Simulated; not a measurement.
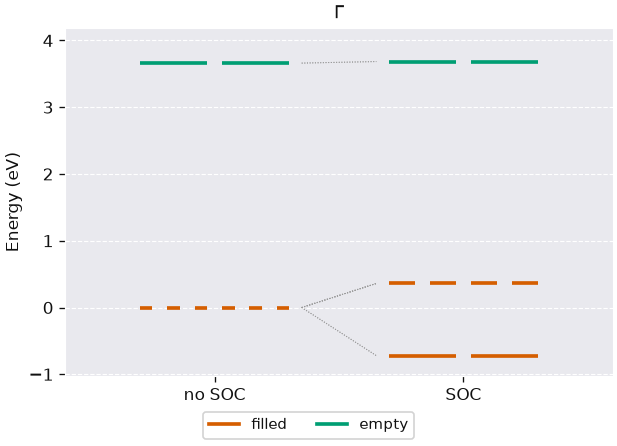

Levels at Γ, each bar one state with spin counted. Zero is the valence top without spin-orbit coupling, and the two sets are aligned on the mean of the six top valence states at Γ.

System: rocksalt NaI, space group Fm-3m, 2 atoms in the primitive cell, relaxed with r2SCAN; cubic a = 6.459 Å. Run without spin-orbit coupling: PBE, built-in PAW set, 8×8×8 k mesh, 420 eV cutoff, Fermi-Dirac smearing of 0.02 eV. Run with it: PBE, built-in PAW set, 8×8×8 k mesh, 420 eV cutoff, fixed occupations. Neither carries moments.

**How does spin-orbit coupling split the valence top at Γ?**

The threefold valence top at Γ (six states with spin) splits into a fourfold level on top and a twofold one 1.08 eV below it, the split-off level.

**What happens to the direct gaps?**

The vertical gap goes from 3.66 to 3.32 eV at Γ. A third of the splitting is 0.36 eV, which accounts for the change at Γ: the fourfold level rises by about that much.

**And the smallest gap over all k points computed?**

It narrows from 3.66 eV (valence top at Γ, conduction bottom at Γ) to 3.32 eV.

LDA, GGA and most meta-GGA functionals understate gaps.

Run times: of two timed runs behind this (inputs of 2 atoms), the shorter needed 1.7 s of wall time and the longer 5.4 s, on 2 threads of AMD EPYC 7R13 (Zen 3), plus one NVIDIA H100 GPU for one of the runs. Among them: PBE band structure, 1.7 s on 2 threads. The hosts were shared with other jobs. The program was a development build.
